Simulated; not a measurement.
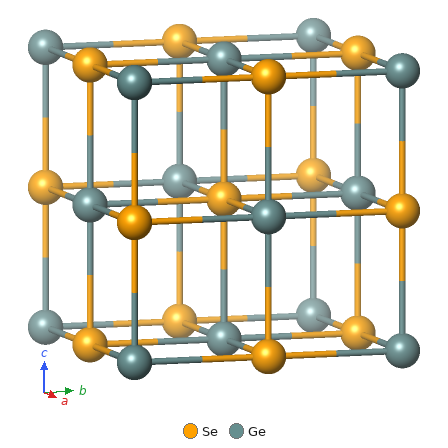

System: GeSe, space group Fm-3m (No. 225). The picture shows the conventional cell.

The given structure:
```xyz
2
Lattice="0.0000 2.8085 2.8085 2.8085 0.0000 2.8085 2.8085 2.8085 0.0000" Properties=species:S:1:pos:R:3 pbc="T T T"
Se    2.8085    2.8085    2.8085
Ge    0.0000    0.0000    0.0000
```

How it was computed, with an electronic-structure code: plane-wave DFT, no spin polarisation; energies at scaled volumes of the given cell, shape and fractions fixed, counted from the fit's minimum, third-order Birch-Murnaghan fit. Level: HSE06.

- k mesh: 6×6×6
- occupations: Fermi–Dirac
- smearing width: 0.05 eV
- potentials: built-in PAW
- wave cutoff: 420 eV
- density cutoff: 1680 eV

What does the calculation give for the energy and pressure against volume? The volume takes the values 20.82, 21.27, 21.71, 22.15, 22.59, 23.04, 23.48 Å³/atom.

A third-order Birch–Murnaghan fit gives V0 = 22.19 Å³/atom, B0 = 61.2 GPa. The energy is 17.46 meV/atom at volume 20.82 Å³/atom and 13.31 meV/atom at 23.48 Å³/atom; the lowest computed point is at volume 22.15 Å³/atom (0.02 meV/atom). The pressure falls from 4.30 GPa at volume 20.82 Å³/atom to −3.17 GPa at 23.48 Å³/atom, and changes sign near 22.19 Å³/atom.

```tsv
volume (Å³/atom)	energy (meV/atom)	pressure (GPa)
20.82	17.46	4.30
21.27	7.74	2.75
21.71	2.05	1.37
22.15	0.02	0.10
22.59	1.37	-1.08
23.04	5.89	-2.18
23.48	13.31	-3.17
```

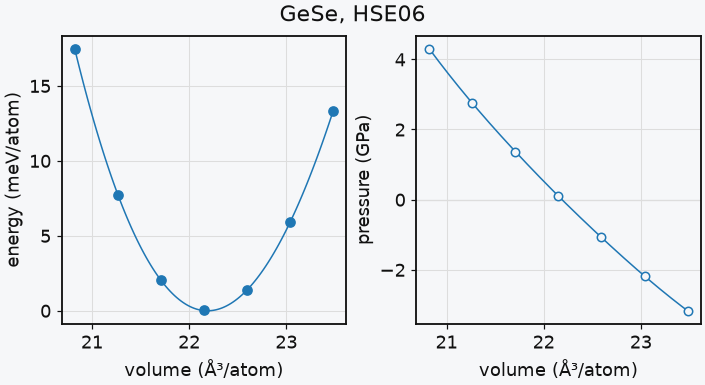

The HSE06 equation of state behind this (2 atoms in its input) took 2 min (wall time) on 2 threads of AMD EPYC 7R13 (Zen 3). The host was shared, and the program was a development build.
